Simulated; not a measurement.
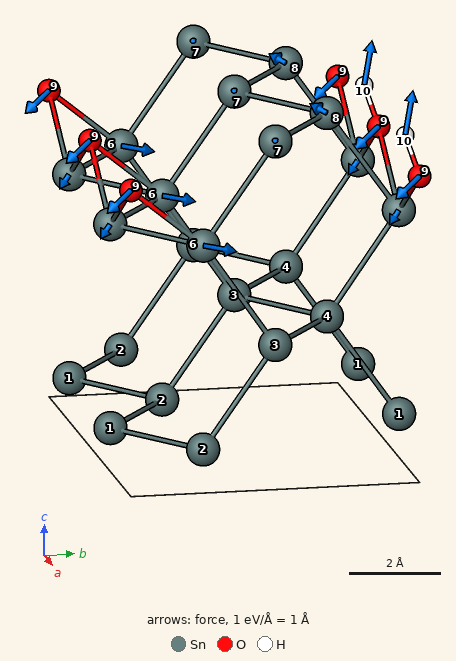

Starting geometry of a slab of composition Sn8HO (cut from the Fd-3m phase) with the computed forces as blue arrows. Style: ball-and-stick. Shown: the 2 × 1 repeat of the cell, outlined in the plane, without the vacuum, slightly off an axis.

Case: OH put at a hollow Sn-Sn-Sn site. The slab is the (1 1 0) face of Sn with OH on it. 4 atoms are held fixed.

Theory: DFT PBEsol, scalar-relativistic, plane waves, PAW. (plane-wave cutoff 420 eV; k-point mesh 6 × 5 × 1; occupations gaussian; smearing width 0.1 eV; no spin polarisation; dipole correction; atoms relaxed in a fixed cell; force threshold 0.03 eV/Å; at most 70 steps)

Q: What follows when this structure is relaxed?

A: It isn't relaxed: the largest force vector, on the H atom, is 1.03 eV/Å. The final displacements have little in common with the starting forces (cosine between the two patterns 0.12). The atom that moves furthest is a Sn atom (3.78 Å at 61° to the normal (−c side)). By element the largest moves are Sn 3.78 Å, O 1.75 Å, H 1.47 Å. The cell stays as it was. Some distances before and after: Sn–Sn 5.455 → 2.896 Å, Sn–Sn 2.826 → 4.701 Å, Sn–Sn 4.629 → 2.962 Å, Sn–Sn 4.670 → 3.043 Å. New bonds form, among them: O–Sn (2.99 → 2.33 Å). Bond angles that change, for instance: Sn–Sn–Sn 110.1° → 62.6°, Sn–Sn–Sn 110.1° → 131.9°, Sn–Sn–Sn 109.2° → 124.9°. Over 41 accepted moves (43 points after the start) the energy falls by 2.245 eV per cell of the calculation. Largest force component: 0.99 eV/Å at the start, 0.013 eV/Å at the end. The line search rejected the trial step at point 29 of the run, counted from 0. 1 step only repeated the SCF at the same geometry.

Limits of the set-up: the cell has an odd number of electrons but was run without spin polarisation; the periodic images lie only 4.6 Å apart, so the values are limited by the cell's size.

The PBEsol relaxation behind this (10 atoms in its input) took 21 min (wall time) on 4 threads of Arm Neoverse V2, with a peak memory of 2.1 GiB. Command: `dft run input.yaml --threads 4 --pin off --max-ram 10240MiB --backend cpu --events-out ev --progress --plain --runs-dir out`. The host was shared with other jobs. The program was a development build.
